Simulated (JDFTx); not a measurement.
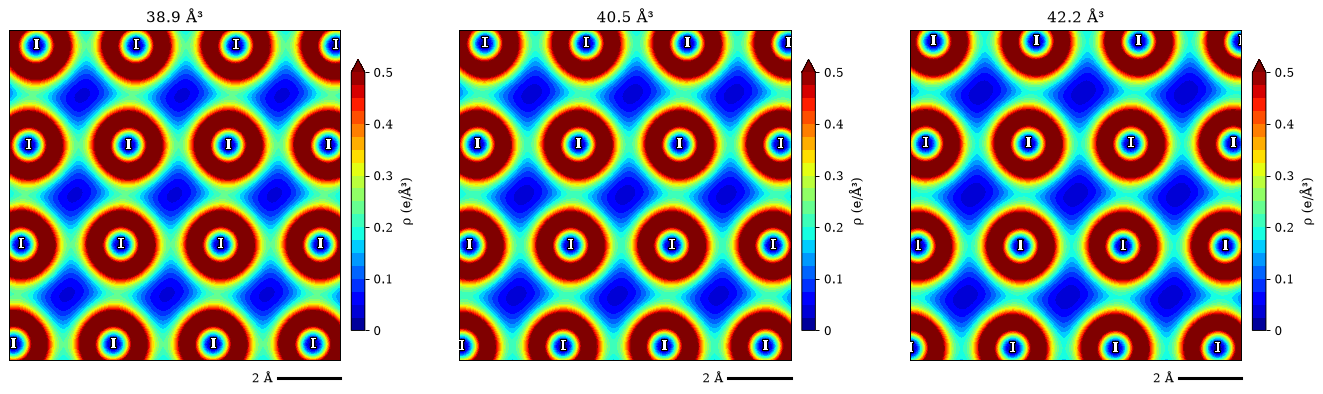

I. The valence charge density (pseudo) of cells scaled evenly to different volumes (given per atom above each panel), on the (110) plane of each (indices in the axes of the cell below), at one length scale and on one colour scale.

A structure from a database of computed crystals, not necessarily the ambient phase.

Level of theory: Kohn-Sham DFT of a periodic cell, PBE, PseudoDojo-SR-PBE-0.5-standard (JDFTx 1.7.0 (patched build)).

The density is the valence pseudo-density of a pseudopotential calculation; it isn't the true density close to the nuclei.

The largest cell:

```yaml
crystal:
  lattice:
    - [0.00000, 2.41200, 3.98652]
    - [2.23524, 0.00000, 3.98652]
    - [2.23524, 2.41200, 0.00000]
  atoms:
    - { symbol: I, position: [0.00000, 0.00000, 0.00000] }
```

| volume (Å³/atom) | I–I contact in the plane (Å) | ρ at its midpoint (e/Å³) | pressure (GPa) | 
| --- | --- | --- | --- |
| 38.93 | 3.182 | 0.225 | 1.5 | 
| 40.55 | 3.225 | 0.210 | 0.4 | 
| 41.36 | 3.247 | ? | ? | 
| 42.17 | 3.268 | 0.196 | −0.5 | 
| 42.99 | 3.288 | 0.189 | −0.9 | 

Estimate the missing row, and compare with the calculation.

Answer. Over the known rows ln ρ falls by 1.63 per Å of I–I distance (a least-squares line), which gives 0.202 e/Å³ at 3.247 Å; the calculation gives 0.203 e/Å³. For the pressure, a straight line in volume between the neighbouring rows gives 0.0 GPa; the calculation gives −0.1.

Run times: 5 timed runs behind this (PBE equation of state) needed 5.5 to 5.7 min of wall time each (median 5.7 min), on one thread of Arm Neoverse V1. Launch command: `jdftx -c 1 -i I.in -o I.out`. The hosts were shared with other jobs.
